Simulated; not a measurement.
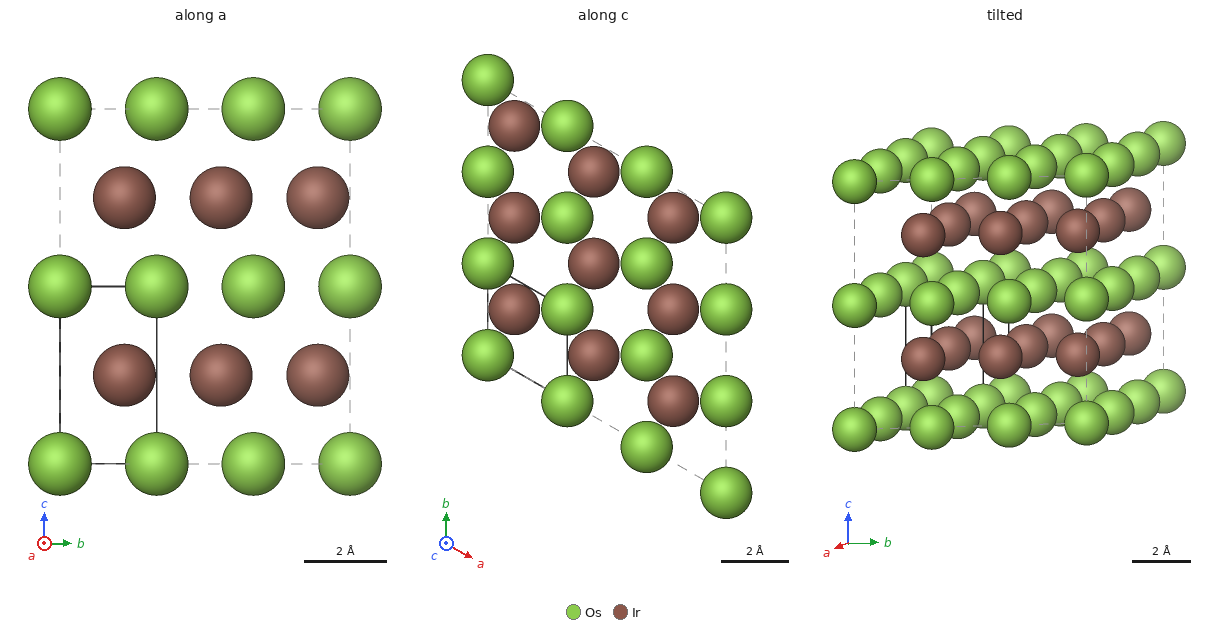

A spheres-only rendering, viewed along the a axis, along the c axis and slightly off an axis. Solid lines give the conventional unit cell, repeated here 3×3×2 times. Cell: a = 2.744 Å, b = 2.744 Å, c = 4.361 Å, α = 90.00°, β = 90.00°, γ = 120.00°.

What is this?

The stoichiometry is IrOs. Symmetry: P-6m2 (No. 187), primitive hexagonal lattice. In the cell are 1 Ir, 1 Os, which makes 1 formula unit. The neighbours of Os are six Os and six Ir in an anticuboctahedral arrangement (about 2.7 Å to Os, 2.7 Å to Ir). Ir bonds to six Os and six Ir in an anticuboctahedral arrangement (about 2.7 Å to Os, 2.7 Å to Ir).

The cell started as a structure listed in the Materials Project. Earlier steps of the study may have refined or changed the cell and positions. The program was used for an electronic-structure calculation on it.

At this level of theory the cell isn't at rest (stretched, at -6 GPa), so its distances can differ from those at equilibrium, the more so the softer the solid.

Time and hardware: the run behind this (2 atoms in its input) took 22 s of wall time on one thread of Arm Neoverse V1, with a peak memory of 0.42 GiB. The host was shared, and the program was a development build.
